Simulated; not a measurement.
This input was run:

```yaml
crystal:
  lattice:
    - [2.0458470879, 1.1811703669, 6.7526251886]
    - [-2.0458470879, 1.1811703669, 6.7526251886]
    - [0.0, -2.3623407338, 6.7526251886]
  atoms:
    - { symbol: Tl, position: [0.5, 0.5, 0.5] }
    - { symbol: Yb, position: [0.0, 0.0, 0.0], spin: 1.0 }
    - { symbol: S, position: [0.742288, 0.742288, 0.742288] }
    - { symbol: S, position: [0.257712, 0.257712, 0.257712] }
kpoints:
  mp_grid: { grid: [8, 8, 8] }
  band_path:
    path:
      - [0.0, 0.0, 0.0]
      - [0.5, 0.0, 0.0]
      - [0.5, 0.1870647113, -0.1870647113]
    npoints: 6
scf:
  occupations: { method: fermi_dirac, width: 0.05 }
hamiltonian:
  xc: lda
  pseudopotentials: { kind: all_electron, lapw: { basis_error: 0.002 } }
magnetization:
  spin_polarized: true
output:
  forces: true
  stress: true
  eigenvalues: true
```

System: YbTlS2, space group R-3m, 4 atoms in the primitive cell.

LDA, all-electron LAPW, collinear spin, ferromagnetic start, no spin-orbit coupling, 8×8×8 k mesh, Fermi-Dirac smearing of 0.05 eV.

Predict the main features of the band structure. The path is Γ–L–B1.

A metal: bands cross the Fermi level along this path. At L the nearest levels lie 0.10 eV below and 0.26 eV above the Fermi level. 12 bands within 1.5 eV of the Fermi level are narrower than 0.3 eV along the path; they lie between −0.5 and 0.0 eV and signal localised states.

The run ends ferromagnetic, with 0.36 μB a cell. An open f shell can end in a state above the lowest. Without U or exact exchange the open f shell lies at the Fermi level, which spoils levels, moments and volumes. Spin-orbit coupling is left out, which matters for Tl and Yb. The cell is at −4 GPa in this functional. The cell is a database's computed one. Bands are joined in order of energy, so crossings between the computed points show as kinks or gaps. In reduced coordinates of the cell that was run, L is (0.5, 0, 0) and B1 is (0.5, 0.187, −0.187).

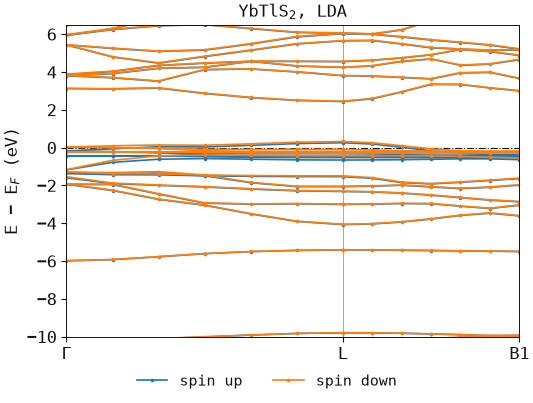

Band structure. Energies are counted from the Fermi level.

Time and hardware: the LDA band structure behind this (4 atoms in its input) took 58 s on 4 threads of Intel Xeon 6975P-C (Granite Rapids), with a peak memory of 1.2 GiB. The command was `dft run input.yaml --threads 4 --pin off --max-ram 12288MiB --backend cpu --events-out ev --progress --plain --runs-dir out`. The host was shared, and the program was a development build.
